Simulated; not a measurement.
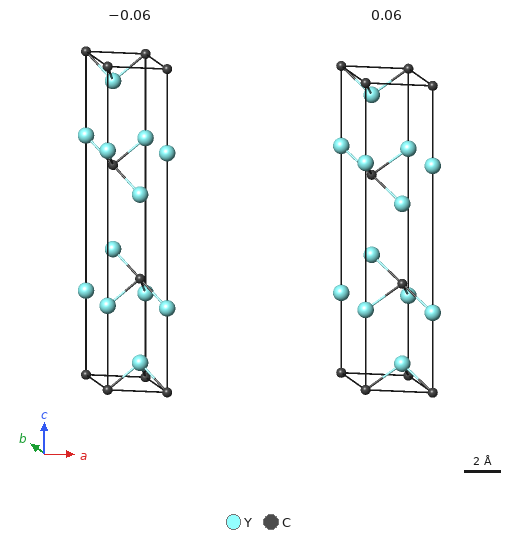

Solid Y$_{2}$C (set up in R-3m), under biaxial strain in the a–b plane (c and atoms relaxed), with energies (extrapolated to zero smearing) counted from the relaxed crystal, which is the row at zero. The picture shows the first and the last member. The picture is a ball-and-stick view of the cell of the calculation, seen slightly off an axis.

Computed with an electronic-structure code: DFT PBE, scalar-relativistic, plane waves, PAW. Set-up: plane-wave cutoff 420 eV; k-point mesh 12 × 12 × 2; occupations gaussian; smearing width 0.1 eV; no spin polarisation; force threshold 0.008 eV/Å.

| strain | energy (meV/atom) | a (Å) | c (Å) |
| --- | --- | --- | --- |
| −0.06 | 102.67 | 3.391 | 18.894 |
| −0.04 | ? | ? | ? |
| −0.02 | 10.98 | 3.535 | 18.566 |
| 0.0 | 0.00 | 3.607 | 18.418 |
| 0.02 | 9.98 | 3.679 | 18.268 |
| 0.04 | 38.92 | 3.751 | 18.106 |
| 0.06 | 84.70 | 3.823 | 17.934 |

Fill in the missing row.

Answer. A parabola through three neighbouring rows (−0.06, −0.02, 0.0) gives, with Lagrange weights, (0.3333)(102.67) + (1.0000)(10.98) + (−0.3333)(0.00) = 45.20 meV/atom. The calculation gives 44.68 meV/atom (a = 3.463 Å, c = 18.727 Å). The estimate is 0.52 meV/atom too high. From the first member to the last: Y–Y 3.391 → 3.823 Å, C–Y 2.397 → 2.564 Å, Y–Y 3.389 → 3.418 Å.

The whole series:

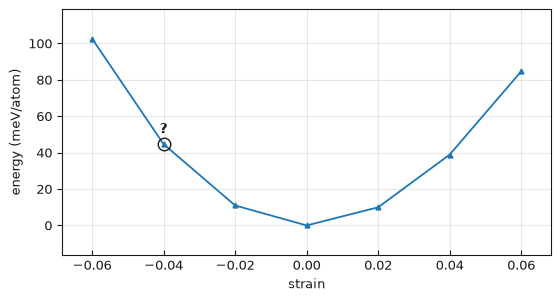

Wall-clock times with 9 atoms in the input, where recorded: PBE single point, 27 s; PBE cell relaxation (6 runs), 2.3 to 3.8 min each. They ran on one thread (processor not recorded). Each time covers all that its run computed. The program was a development build.
